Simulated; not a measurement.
## ZnS: geometry relaxation (part 3 of 3)

The same run, continued: ZnS (slab, 16 atoms in the cell); DFT PBE+D3(BJ), scalar-relativistic, plane waves, PAW, no spin polarisation; cutoff 420 eV, 2×3×1 k-mesh, Gaussian smearing of 0.05 eV. The structure derives from an entry of the Crystallography Open Database. The input holds or restrains some coordinates. It belongs to a series of runs on one base structure; here: clean slab, lower planes held.

Geometry of the input (Å; fractional positions):
```
7.5879  0.0000  0.0000
0.0000  6.2355  0.0000
0.0000  0.0000  20.3809
Zn 0.5000  0.9944  0.3925
Zn 0.0000  0.9944  0.3925
S  0.5000  0.6206  0.3925
S  0.0000  0.6206  0.3925
Zn 0.7500  0.4944  0.4463
Zn 0.2500  0.4944  0.4463
S  0.7500  0.1206  0.4463
S  0.2500  0.1206  0.4463
Zn 0.7500  0.9944  0.5537
Zn 0.2500  0.9944  0.5537
S  0.7500  0.6206  0.5537
S  0.2500  0.6206  0.5537
Zn 0.0000  0.4944  0.6075
Zn 0.5000  0.4944  0.6075
S  0.0000  0.1206  0.6075
S  0.5000  0.1206  0.6075
```

Output, continued
```
  k-point 2: bands = ["-14.6399", "-14.6399", "-14.2348", "-14.2348", "-13.5847", "-13.5847", "-13.1576", "-13.1576", "-8.4691", "-8.4691", "-8.4327", "-8.4327", "-8.3011", "-8.3011", "-8.2569", "-8.2569", "-8.2489", "-8.2489", "-8.1873", "-8.1873", "-8.1778", "-8.1778", "-8.1394", "-8.1394", "-8.1275", "-8.1275", "-8.0852", "-8.0852", "-7.9270", "-7.9270", "-7.8192", "-7.8192", "-7.7653", "-7.7653", "-7.7482", "-7.7482", "-7.6784", "-7.6784", "-7.6646", "-7.6646", "-7.5637", "-7.5637", "-7.5412", "-7.5412", "-7.4055", "-7.4055", "-7.3561", "-7.3561", "-6.5712", "-6.5712", "-6.0895", "-6.0895", "-5.2487", "-5.2487", "-5.1089", "-5.1089", "-4.7554", "-4.7554", "-4.5890", "-4.5890", "-3.8013", "-3.8013", "-3.2408", "-3.2408", "-3.1697", "-3.1697", "-2.7705", "-2.7705", "-2.7314", "-2.7314", "-2.2019", "-2.2019", "0.4827", "0.4827", "2.0340", "2.0340", "2.4918", "2.4918", "2.9528", "2.9528", "3.4184", "3.4184", "3.5047", "3.5047", "4.0635", "4.0635", "4.2652", "4.2652"]
  k-point 3: bands = ["-14.5082", "-14.5082", "-14.2833", "-14.2833", "-13.6439", "-13.6439", "-13.1983", "-13.1983", "-8.4774", "-8.4774", "-8.4315", "-8.4315", "-8.3473", "-8.3473", "-8.3080", "-8.3080", "-8.2666", "-8.2666", "-8.1927", "-8.1927", "-8.1882", "-8.1882", "-8.1643", "-8.1643", "-8.1272", "-8.1272", "-8.0878", "-8.0878", "-7.9452", "-7.9452", "-7.8662", "-7.8662", "-7.8289", "-7.8289", "-7.7366", "-7.7366", "-7.7248", "-7.7248", "-7.6717", "-7.6717", "-7.6400", "-7.6400", "-7.5401", "-7.5401", "-7.5186", "-7.5186", "-7.4318", "-7.4318", "-6.1334", "-6.1334", "-5.8778", "-5.8778", "-5.5050", "-5.5050", "-5.0726", "-5.0726", "-4.2787", "-4.2787", "-4.2403", "-4.2403", "-3.7890", "-3.7890", "-3.4995", "-3.4995", "-2.9755", "-2.9755", "-2.8868", "-2.8868", "-2.7420", "-2.7420", "-2.2693", "-2.2693", "0.5943", "0.5943", "2.1829", "2.1829", "2.3461", "2.3461", "2.7604", "2.7604", "3.3124", "3.3124", "3.8171", "3.8171", "3.9367", "3.9367", "4.2630", "4.2630"]
--- Relaxed structure (5 steps of the walk, 5 accepted, 0 SCFs on fresh bases) ---
  F+E_penalty+E_count = -33782.00761324 eV   max|allowed force component| = 1.567e-2 eV/Å
  atoms:
    - { symbol: Zn, position: [0.5, 0.9943873707999998, 0.39252499390000006] }
    - { symbol: Zn, position: [0.0, 0.9943873707999998, 0.39252499390000006] }
    - { symbol: S, position: [0.5, 0.6206126292, 0.39252499390000006] }
    - { symbol: S, position: [0.0, 0.6206126292, 0.39252499390000006] }
    - { symbol: Zn, position: [0.7499999999999999, 0.4943873708, 0.4462624969] }
    - { symbol: Zn, position: [0.25, 0.4943873708, 0.4462624969] }
    - { symbol: S, position: [0.7499999999999999, 0.12061262919999999, 0.4462624969] }
    - { symbol: S, position: [0.25, 0.12061262919999999, 0.4462624969] }
    - { symbol: Zn, position: [0.7499999999999999, 0.9895385210607012, 0.5585114341201239] }
    - { symbol: Zn, position: [0.25, 0.9895385210607012, 0.5585114341201239] }
    - { symbol: S, position: [0.7499999999999999, 0.6119560656353973, 0.5575035987197287] }
    - { symbol: S, position: [0.25, 0.6119560656353973, 0.5575035987197287] }
    - { symbol: Zn, position: [-2.0305313521708332e-34, 0.4341862157122886, 0.5850451972578995] }
    - { symbol: Zn, position: [0.5, 0.4341862157122886, 0.5850451972578995] }
    - { symbol: S, position: [-9.518115713300781e-36, 0.09277151210517931, 0.6141413170962151] }
    - { symbol: S, position: [0.5, 0.09277151210517931, 0.6141413170962151] }
```

Trajectory as extended XYZ (Å, eV, eV/Å), 5 frames, from step=1 to step=5
```
16
Lattice="7.5879 0.0000 0.0000 0.0000 6.2355 0.0000 0.0000 0.0000 20.3809" Properties=species:S:1:pos:R:3:forces:R:3 step=1 energy=-33781.06775
Zn    3.7939    6.2005    8.0000    0.0000  -0.9073   1.2057
Zn    0.0000    6.2005    8.0000    0.0000  -0.9073   1.2057
S     3.7939    3.8698    8.0000    0.0000   0.2520  -0.3076
S     0.0000    3.8698    8.0000    0.0000   0.2520  -0.3076
Zn    5.6909    3.0827    9.0952    0.0000   0.3615  -0.5062
Zn    1.8970    3.0827    9.0952    0.0000   0.3615  -0.5062
S     5.6909    0.7521    9.0952    0.0000   0.2939  -1.0510
S     1.8970    0.7521    9.0952    0.0000   0.2939  -1.0510
Zn    5.6909    6.2005   11.2857    0.0000   0.3615   0.5062
Zn    1.8970    6.2005   11.2857    0.0000   0.3615   0.5062
S     5.6909    3.8698   11.2857    0.0000   0.2939   1.0509
S     1.8970    3.8698   11.2857    0.0000   0.2939   1.0509
Zn    0.0000    3.0827   12.3809    0.0000  -0.9073  -1.2057
Zn    3.7939    3.0827   12.3809    0.0000  -0.9073  -1.2057
S     0.0000    0.7521   12.3809    0.0000   0.2520   0.3076
S     3.7939    0.7521   12.3809    0.0000   0.2520   0.3076
16
Lattice="7.5879 0.0000 0.0000 0.0000 6.2355 0.0000 0.0000 0.0000 20.3809" Properties=species:S:1:pos:R:3:forces:R:3 step=2 energy=-33781.64875
Zn    3.7939    6.2005    8.0000    0.0000  -0.9444   1.2152
Zn    0.0000    6.2005    8.0000    0.0000  -0.9444   1.2152
S     3.7939    3.8698    8.0000    0.0000   0.2678  -0.3407
S     0.0000    3.8698    8.0000    0.0000   0.2678  -0.3407
Zn    5.6909    3.0827    9.0952    0.0000   0.4793  -0.3904
Zn    1.8970    3.0827    9.0952    0.0000   0.4793  -0.3904
S     5.6909    0.7521    9.0952    0.0000   0.2943  -0.8272
S     1.8970    0.7521    9.0952    0.0000   0.2943  -0.8272
Zn    5.6909    6.2449   11.3316    0.0000   0.2151   0.2996
Zn    1.8970    6.2449   11.3316    0.0000   0.2151   0.2996
S     5.6909    3.9123   11.3032    0.0000  -0.0874   0.6338
S     1.8970    3.9123   11.3032    0.0000  -0.0874   0.6338
Zn    0.0000    2.9725   12.2202    0.0000  -0.6128  -0.7187
Zn    3.7939    2.9725   12.2202    0.0000  -0.6128  -0.7187
S     0.0000    0.6973   12.4655    0.0000   0.3884   0.1277
S     3.7939    0.6973   12.4655    0.0000   0.3884   0.1277
16
Lattice="7.5879 0.0000 0.0000 0.0000 6.2355 0.0000 0.0000 0.0000 20.3809" Properties=species:S:1:pos:R:3:forces:R:3 step=3 energy=-33781.94514
Zn    3.7939    6.2005    8.0000    0.0000  -0.9598   1.2265
Zn    0.0000    6.2005    8.0000    0.0000  -0.9598   1.2265
S     3.7939    3.8698    8.0000    0.0000   0.2702  -0.3410
S     0.0000    3.8698    8.0000    0.0000   0.2702  -0.3410
Zn    5.6909    3.0827    9.0952    0.0000   0.5880  -0.2647
Zn    1.8970    3.0827    9.0952    0.0000   0.5880  -0.2647
S     5.6909    0.7521    9.0952    0.0000   0.2403  -0.6267
S     1.8970    0.7521    9.0952    0.0000   0.2403  -0.6267
Zn    5.6909    6.2721   11.3808    0.0000  -0.0759   0.1137
Zn    1.8970    6.2721   11.3808    0.0000  -0.0759   0.1137
S     5.6909    3.8998   11.3496    0.0000   0.0830   0.1320
S     1.8970    3.8998   11.3496    0.0000   0.0830   0.1320
Zn    0.0000    2.8586   12.0620    0.0000   0.0285  -0.3122
Zn    3.7939    2.8586   12.0620    0.0000   0.0285  -0.3122
S     0.0000    0.7009   12.5152    0.0000  -0.1742   0.0731
S     3.7939    0.7009   12.5152    0.0000  -0.1742   0.0731
16
Lattice="7.5879 0.0000 0.0000 0.0000 6.2355 0.0000 0.0000 0.0000 20.3809" Properties=species:S:1:pos:R:3:forces:R:3 step=4 energy=-33782.00560
Zn    3.7939    6.2005    8.0000    0.0000  -0.9540   1.2167
Zn    0.0000    6.2005    8.0000    0.0000  -0.9540   1.2167
S     3.7939    3.8698    8.0000    0.0000   0.2633  -0.3459
S     0.0000    3.8698    8.0000    0.0000   0.2633  -0.3459
Zn    5.6909    3.0827    9.0952    0.0000   0.5869  -0.3251
Zn    1.8970    3.0827    9.0952    0.0000   0.5869  -0.3251
S     5.6909    0.7521    9.0952    0.0000   0.1377  -0.5737
S     1.8970    0.7521    9.0952    0.0000   0.1377  -0.5737
Zn    5.6909    6.1927   11.3808    0.0000  -0.0402   0.0060
Zn    1.8970    6.1927   11.3808    0.0000  -0.0402   0.0060
S     5.6909    3.8368   11.3553    0.0000  -0.0323   0.0366
S     1.8970    3.8368   11.3553    0.0000  -0.0323   0.0366
Zn    0.0000    2.7321   11.9373    0.0000  -0.0267  -0.0277
Zn    3.7939    2.7321   11.9373    0.0000  -0.0267  -0.0277
S     0.0000    0.5933   12.5136    0.0000   0.0659   0.0138
S     3.7939    0.5933   12.5136    0.0000   0.0659   0.0138
16
Lattice="7.5879 0.0000 0.0000 0.0000 6.2355 0.0000 0.0000 0.0000 20.3809" Properties=species:S:1:pos:R:3:forces:R:3 step=5 energy=-33782.00761
Zn    3.7939    6.2005    8.0000    0.0000  -0.9489   1.2160
Zn    0.0000    6.2005    8.0000    0.0000  -0.9489   1.2160
S     3.7939    3.8698    8.0000    0.0000   0.2601  -0.3381
S     0.0000    3.8698    8.0000    0.0000   0.2601  -0.3381
Zn    5.6909    3.0827    9.0952    0.0000   0.5846  -0.3253
Zn    1.8970    3.0827    9.0952    0.0000   0.5846  -0.3253
S     5.6909    0.7521    9.0952    0.0000   0.1055  -0.5522
S     1.8970    0.7521    9.0952    0.0000   0.1055  -0.5522
Zn    5.6909    6.1703   11.3829    0.0000  -0.0149   0.0071
Zn    1.8970    6.1703   11.3829    0.0000  -0.0149   0.0071
S     5.6909    3.8158   11.3624    0.0000   0.0157  -0.0026
S     1.8970    3.8158   11.3624    0.0000   0.0157  -0.0026
Zn    0.0000    2.7074   11.9237    0.0000  -0.0058   0.0016
Zn    3.7939    2.7074   11.9237    0.0000  -0.0058   0.0016
S     0.0000    0.5785   12.5167    0.0000   0.0037  -0.0065
S     3.7939    0.5785   12.5167    0.0000   0.0037  -0.0065
```

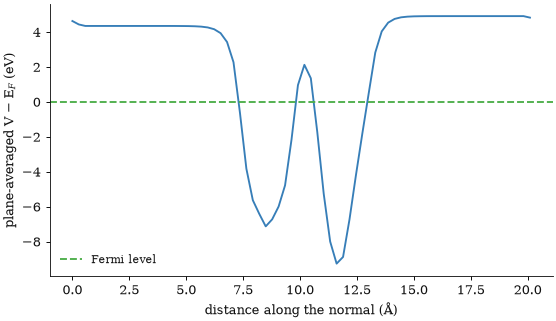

Plane average of the electrostatic potential energy of an electron across the cell, from the Fermi level. The vacuum level lies 4.91 eV above the Fermi level on the upper side and 4.35 eV on the lower.

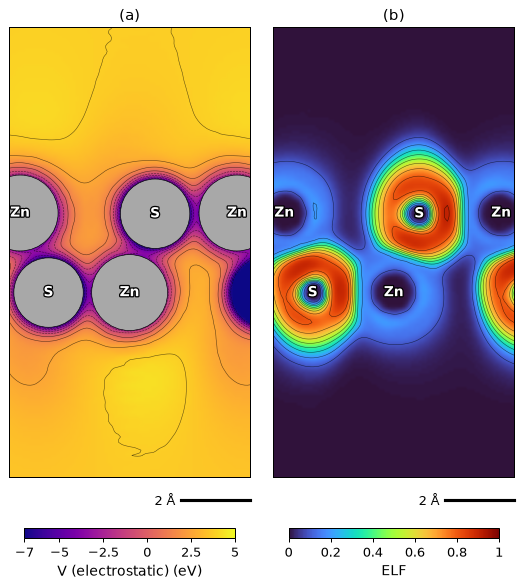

(a) electrostatic potential (local pseudopotential plus Hartree) felt by an electron; (b) ELF on the (100) plane of the calculation cell, a cut from vacuum to vacuum. Grey discs, where drawn, cover atomic cores. Atoms in the plane: Zn and S. Zn–S (2.33 Å): the ELF is about 0.55 at the midpoint. Zn–S (2.38 Å): the ELF is about 0.55 at the midpoint. Zn–S (2.43 Å): the ELF is about 0.50 at the midpoint. In a PAW calculation such maps are meaningful between the atoms, not at the nuclei.

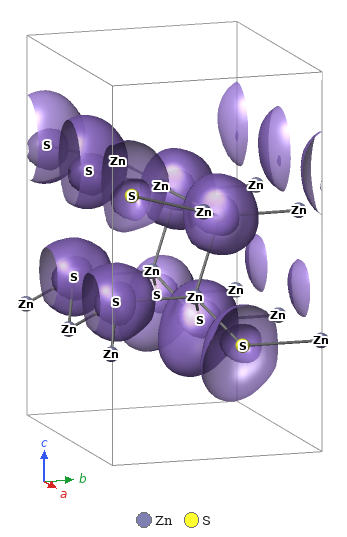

Isosurface of the electron localisation function at 0.75 (purple), seen slightly off an axis. Only the valence region is drawn (cores and ρ < 0.01 e/Å³ removed). Sticks mark near contacts. Values along some short contacts: Zn–S (2.21 Å): the ELF is about 0.60 at the midpoint. Zn–S (2.27 Å): the ELF is about 0.60 at the midpoint.

Key numbers

- outcome: converged under the restraints of the input
- electrons treated: 144
- free energy: −33782.0076 eV
- vacuum level above the Fermi level, top face: 4.91 eV
- vacuum level above the Fermi level, bottom face: 4.35 eV
- Fermi energy: −0.904 eV
- gap on the k-point mesh: 1.67 eV
- final volume: 964.30 Å³
- vacuum level above the Fermi level (upper face): 4.91 eV
- largest force (length of the vector) at the end, held atoms and coordinates included: 1.542 eV/Å
- wall time: 69 s (CPU time 3.5 min)
- peak memory: 1.7 GiB
